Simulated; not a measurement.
Given this structure:

```xyz
8
Lattice="5.6749 0.0000 0.0000 0.0000 5.6749 0.0000 0.2408 0.2408 5.6749" Properties=species:S:1:pos:R:3 pbc="T T T"
Ge    4.4357    1.5682    4.2886
Ge    0.1492    2.9566    2.8651
Ge    1.4779    1.4478    1.4512
Ge    1.5982    4.4056    4.2886
Ge    2.8663    2.8362    0.0277
Ge    2.9866    5.7940    2.8651
Ge    4.3153    4.2852    1.4512
Ge    0.0288    5.6736    0.0277
```

### Interpret the file: composition, symmetry and coordination.

The element is germanium. Strictly the space group is C2/m (No. 12, within 0.01 Å). It is a distorted form of a face-centred cubic structure, space group Fd-3m (No. 227) within 0.45 Å: diamond. The cell holds eight atoms. Around each Ge lie four Ge in a tetrahedral arrangement at 2.43 to 2.50 Å. The bonds build a three-dimensional framework.

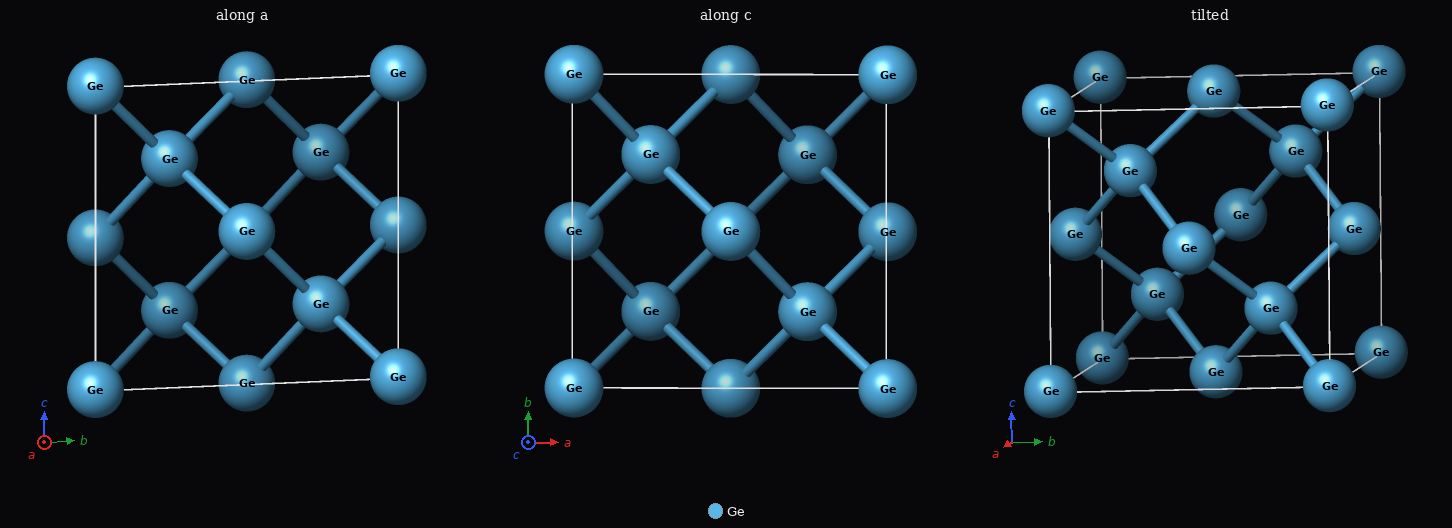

Crystal structure, ball-and-stick style, seen along the a axis, along the c axis and slightly off an axis. Thin lines show the drawn cell (a repeat of the simulation cell), with boundary atoms drawn in all their periodic places.

Provenance: a structure listed in the Materials Project. Later steps of the study changed the cell or its atoms. The atoms were relaxed in a fixed cell with DFT r2SCAN, scalar-relativistic, plane waves, PAW.

Time and hardware: the r2SCAN relaxation behind this (4 atoms in its input) took 2.8 min on one thread of Arm Neoverse V2, with a peak memory of 0.9 GiB. Command: `dft run input.yaml --threads 1 --pin off --max-ram 2560MiB --backend cpu --events-out ev --progress --plain --runs-dir out`. The host was shared with other jobs. The program was a development build.
